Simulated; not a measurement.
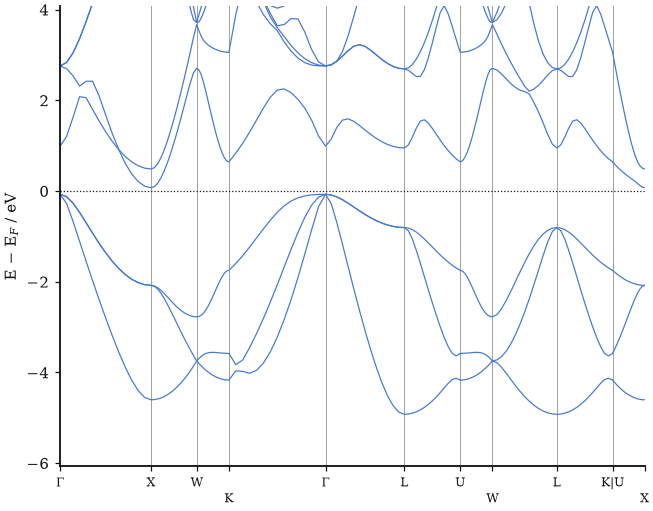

Band structure. Energies are counted from the Fermi level, put mid-gap where there is a gap.

Which system does the plot belong to?
A. antifluorite-type Mg2Ge, space group Fm-3m, 3 atoms in the primitive cell (cubic a = 6.378 Å); PBE
B. wurtzite CdS, space group P6_3mc, 4 atoms in the cell, relaxed with r2SCAN (a = 4.165 Å, c = 6.766 Å (hexagonal axes)); PBE
C. rocksalt HfC, space group Fm-3m, 2 atoms in the primitive cell (cubic a = 4.650 Å); r2SCAN

Answer. A. A semiconductor. The gap along this path is 0.14 eV and indirect, from the valence-band top at Γ to the conduction-band bottom at X; the smallest direct gap is 1.06 eV, at Γ. Three bands meet at the valence-band top at Γ: it is triply degenerate (spin aside). The top valence band spans 2.7 eV and the lowest conduction band 2.6 eV. A face-centred cubic lattice: the path Γ–X–W–K–Γ–L–U–W–L–K|U–X runs through the special points of its Brillouin zone.

Method: PBE, built-in PAW, no spin polarisation, no spin-orbit coupling, 7×7×7 k mesh, 420 eV cutoff, Fermi-Dirac smearing of 0.05 eV.

Spin-orbit coupling is left out, which matters for Ge. LDA, GGA and most meta-GGA functionals understate gaps.

Wall times: r2SCAN band structure (2 atoms), 2.8 s; PBE band structure (2 runs, 3 to 4 atoms), 5.1 to 8.6 s each. They ran on 2 threads of various AMD EPYC, Arm Neoverse and Intel Xeon processors. This isn't a like-for-like benchmark. The hosts were shared, so the times are rough. The program was a development build.
